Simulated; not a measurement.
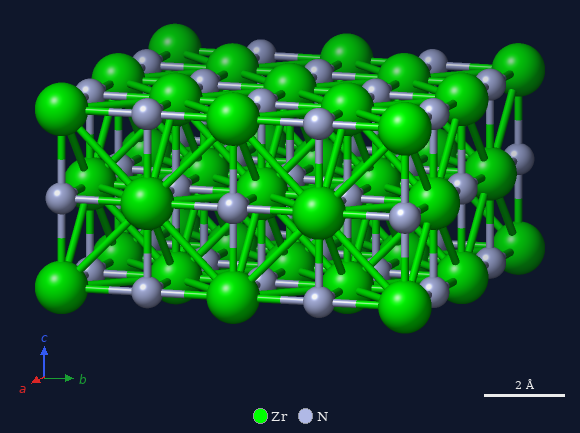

Solid ZrN (set up in Fm-3m), before the relaxation. The picture is a ball-and-stick view of the conventional cell (4 times the calculation's cell), repeated 2 × 2 × 1 with one cell outlined, seen slightly off an axis. Lengths and directions refer to the drawn axes.

Level of theory: DFT PBEsol, scalar-relativistic, plane waves, PAW; settings changed.

Input file:
```yaml
crystal:
  lattice:
    - [0.0, 2.2765405738, 2.2765405738]
    - [2.2765405738, 0.0, 2.2765405738]
    - [2.2765405738, 2.2765405738, 0.0]
  atoms:
    - { symbol: Zr, position: [0.0, 0.0, 0.0] }
    - { symbol: "N", position: [0.5, 0.5, 0.5] }
basis:
  ecutwfc: 420
kpoints:
  mp_grid: { grid: [16, 16, 16], shift: [0.5, 0.5, 0.5] }
hamiltonian:
  xc: pbesol
scf:
  occupations: { method: fermi_dirac, width: 0.15 }
  initial_density: { chi_scale: 0.1 }
  mixing: { preconditioner: kerker }
output:
  forces: true
  eigenvalues: true
  stress: true
relax:
  adjacent_minimum: "off"
  f_tol: 0.001
  max_steps: 60
  cell: { stress_tol: 0.02, p_target: 30.0 }
```

Launched with:
```bash
dft run input.yaml --threads 1 --pin off --max-ram 3072MiB --backend cpu --events-out ev --progress --plain --runs-dir out
```

> Predict the outcome.

After 5 accepted moves (7 points after the start) the energy has risen by 0.179 eV per cell of the calculation. With the target pressure of 30 GPa, the enthalpy E + pV changes by −0.209 eV per cell of the calculation. All forces vanish by symmetry, so only the cell relaxes. Pressure: 0.01 GPa at the start and 30.00 GPa at the end. At 2 points the geometry stayed and the basis and grid were re-selected for the new cell (energy shift of 3.5 meV per cell of the calculation at most each time). The atoms keep their places relative to the cell (all moves are under 0.005 Å). Cell: a = b = c 4.553 → 4.416 Å (−3.0 %). Volume −8.8 %. Some distances before and after: Zr1–Zr1 3.220 → 3.123 Å, Zr1–N2 2.277 → 2.208 Å. The space group stays Fm-3m (No. 225). The run took 32 s on 1 thread of Intel(R) Xeon(R) 6975P-C (Granite Rapids), with other jobs on the host, peak memory 0.44 GiB.

After the run, drawn alike:

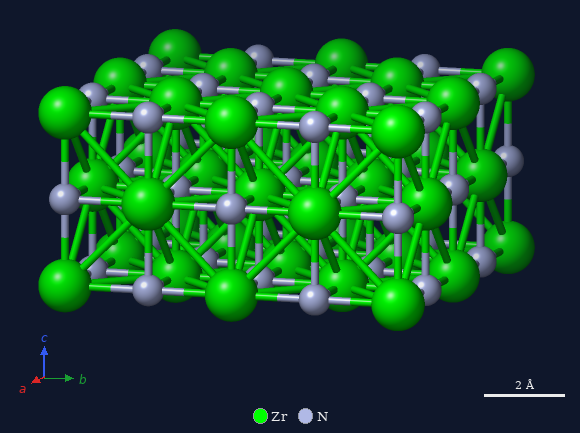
